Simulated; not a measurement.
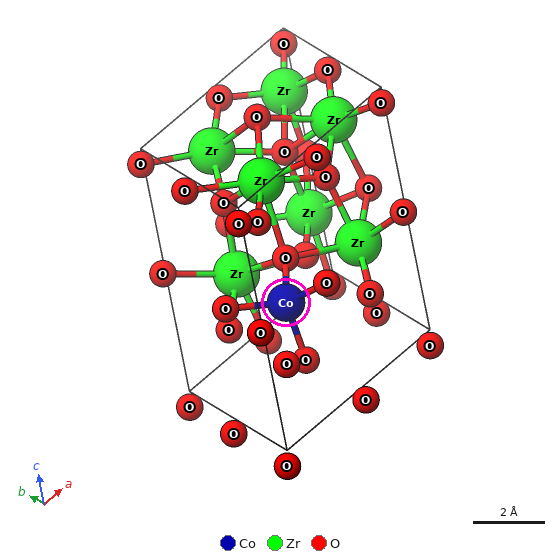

Drawn in the ball-and-stick manner and seen slightly off an axis. Thin lines show the supercell, with boundary atoms drawn in all their periodic places. The host is ZrO2, in a cell of 24 sites, and the cell is neutral. A ring marks the defect's site.

> Name the defect and give its surroundings.

Cobalt on a zirconium site (a substitutional impurity). It is bonded to four O in a tetrahedral arrangement at about 1.9 Å. Some metal-metal contacts may not be counted.

Electronic-structure method: DFT PBE, scalar-relativistic, plane waves, PAW. Parameters: 420 eV cutoff, 2×2×2 k-mesh, Gaussian smearing of 0.01 eV, collinear spins.

> Does the calculation give a net moment?

Yes, a net moment of 5.0 μB per cell in this solution.

The atoms were relaxed in the host's cell with the program, DFT PBE, scalar-relativistic, plane waves, PAW.

A run of the PBE relaxation behind this (24 atoms in its input) took 36 s on 4 threads of Arm Neoverse V1, with a peak memory of 1.3 GiB. The machine was shared, and the program was a development build.
